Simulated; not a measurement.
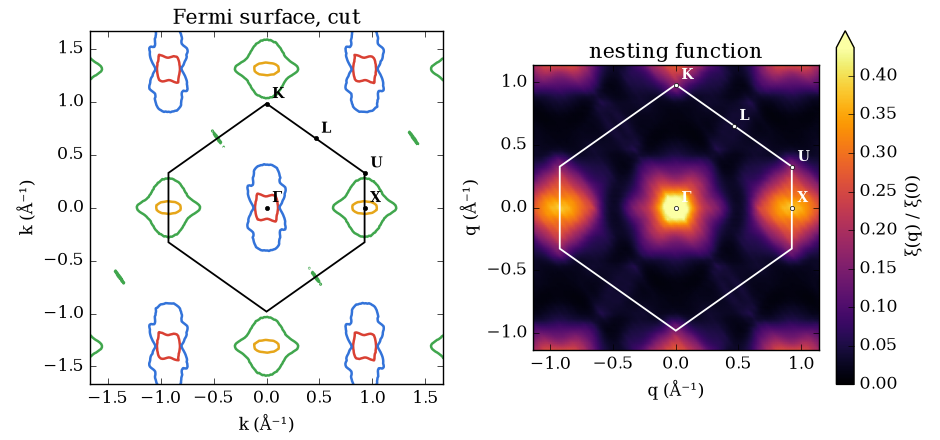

LiIn (space group Fd-3m, No. 227): a cut of the Fermi surface and the nesting function ξ(q) = Σ δ(ε_k) δ(ε_k+q) over all sheets (each δ a Gaussian as wide as the level changes between mesh points, at least 0.03 eV; heights depend on it), both in the plane through Γ, X and L.

Computed with DFT PBE, spin-orbit coupling, plane waves, PAW; levels and slopes on a dense k mesh at the converged density. Non-magnetic. With an inversion centre and no moment every band is doubly degenerate; a pair is shown and named once. Mesh 28×28×28, interpolated with the band slopes. The geometry was not relaxed.

Q: Where does the nesting function have its highest maximum apart from q = 0?

A: The highest maximum lies at X, at q = (−0.50, −0.50, 0.00) in units of the primitive reciprocal vectors. It reaches 0.40 of the value at q = 0, against a mean of 0.07. A peak of ξ alone doesn't prove an instability there.

Necks and pockets thinner than about two mesh steps aren't resolved, so separate pockets may in truth be joined.

A run of the calculation behind this (4 atoms in its input) needed 10 min (wall time) on one thread of Arm Neoverse V1. Command: `dft run input.yaml --threads 1 --pin off --max-ram 3072MiB --backend cpu --events-out ev --progress --plain --runs-dir out`. The host was shared, so the time is rough. The program was a development build.
